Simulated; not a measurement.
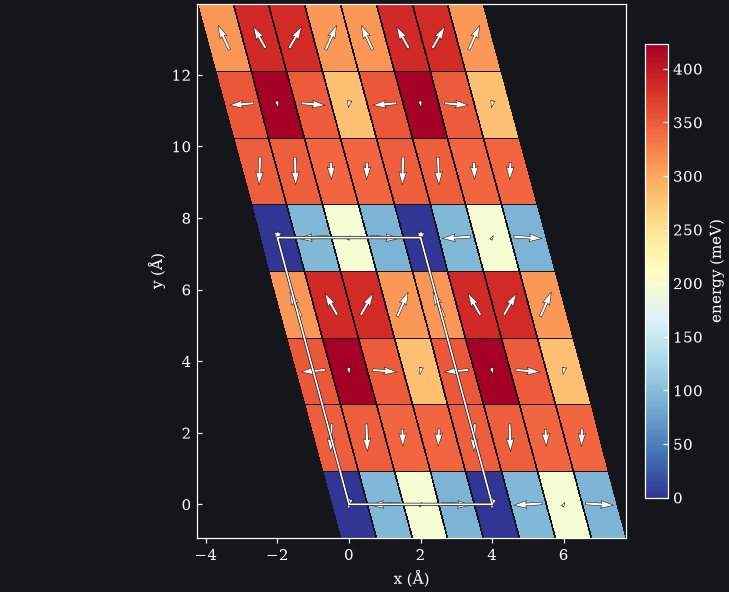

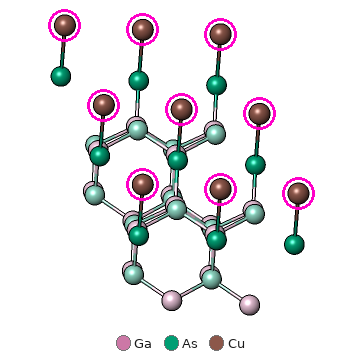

Energy landscape of Cu on a GaAs(101) slab cut from the P6_3mc phase, its upper half relaxed before the scan (8 atoms of substrate and one adsorbate in a 1 × 1 cell). Cu is moved over the surface cell at a fixed height above a rigid substrate; the origin of the map has the adsorbate above As8; the height is held at 3.10 Å. Places are given modulo a cell vector. The map is drawn in real space over the plane of the surface. Grid: 4 × 4 points. Energies are in meV, from the lowest grid point. Energies and slopes of some neighbouring points disagree (a jump in structure or state, or too coarse a mesh). The magnetic moment jumps between some neighbouring points. With one adsorbate in each 1 × 1 cell, its nearest image is 4.0 Å away, so neighbouring adsorbates interact. At a fixed height the lowest place need not be the adsorption site. Theory: DFT PBE+D3(BJ), scalar-relativistic, plane waves, PAW. Settings: cutoff 420 eV, k-mesh 7×4×1, gaussian smearing 0.05 eV, spin-polarised.

In the figure: one coloured cell a grid point, arrows along the force (downhill), their lengths compressed, the outline of one cell of the 2 × 2 shown. The second picture is the structure at the lowest point; rings mark the moved atoms.

**Where are the lowest and the highest points?**

The lowest grid point is at the top site over a surface As atom, (0/4, 0/4) of the cell vectors. The highest grid point, (1/4, 2/4) of the cell vectors, lies 423 meV above the lowest.

The input of one point:

```yaml
crystal:
  lattice:
    - [3.9999822066, 0.0, 0.0]
    - [-1.9999911033, 7.4524773554, 0.0]
    - [0.0, 0.0, 22.2004822617]
  atoms:
    - { symbol: Ga, position: [0.8759906466, 0.7519812933, 0.1801762661] }
    - { symbol: Ga, position: [0.1439957164, 0.2879914327, 0.2032021449] }
    - { symbol: As, position: [0.729483705, 0.4589674099, 0.2318147283] }
    - { symbol: As, position: [0.9974887746, 0.9949775492, 0.2548406069] }
    - { symbol: Ga, position: [0.4749146438, 0.9492818228, 0.3220236707] }
    - { symbol: Ga, position: [0.7412508078, 0.4813647648, 0.3490837736] }
    - { symbol: As, position: [0.3294584589, 0.6576817509, 0.3737256753] }
    - { symbol: As, position: [0.5964416332, 0.1869974998, 0.3964095085] }
    - { symbol: Cu, position: [0.5964416332, 0.1869974998, 0.5360461147], spin: 1.0 }
basis:
  ecutwfc: 420
kpoints:
  mp_grid: { grid: [7, 4, 1] }
hamiltonian:
  xc: pbe
  pseudopotentials: { kind: paw, paw: { folder: soft_1 } }
  dispersion: d3bj
scf:
  occupations: { method: gaussian, width: 0.05 }
output:
  forces: true
  eigenvalues: true
  populations: true
magnetization:
  spin_polarized: true
efield:
  axis: 3
  dipole_correction: true
  ramp_width: 0.04
```

Each point was launched as `dft run input.yaml --threads 4 --pin off --max-ram 12288MiB --backend cpu --events-out ev --progress --plain --runs-dir out`. Time for the 16 points that were run: 35 min on 4 threads of Arm Neoverse V1, with other jobs on the host.
